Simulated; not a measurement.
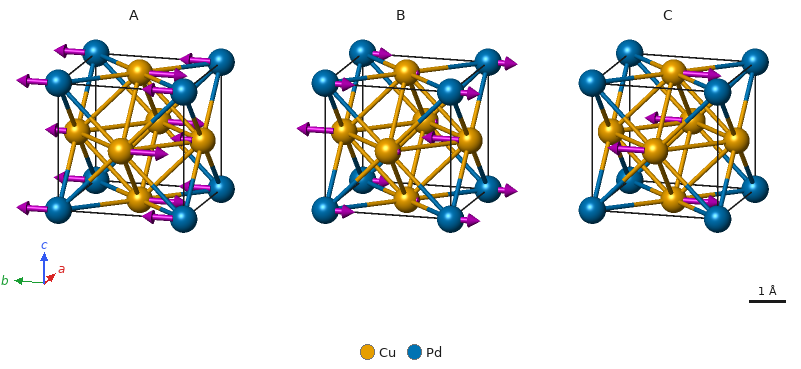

Modes of crystalline Cu₃Pd, space group Pm-3m (No. 221), at the zone centre (one member of each degenerate set). The purple arrows give the relative displacements of the atoms. Style: ball-and-stick. Shown: the cell of the calculation, from a free direction.

Method: DFT PBEsol, scalar-relativistic, plane waves, PAW.

The frequencies depend somewhat on the k-mesh and the smearing.

### Which are infrared-active and which Raman-active?

A is T₁u, infrared-active by symmetry (250 cm⁻¹). B is T₁u, infrared-active by symmetry (152 cm⁻¹). C is T₂u, silent by symmetry (neither infrared- nor Raman-active) (184 cm⁻¹). The crystal has a centre of inversion, so no mode is both. In a metal the free carriers screen the infrared response.

Cost: a run of the PBEsol phonon calculation behind this took 6.5 min on one thread of Arm Neoverse V2, with a peak memory of 2.2 GiB. The host was shared, so the time is rough. The program was a development build.
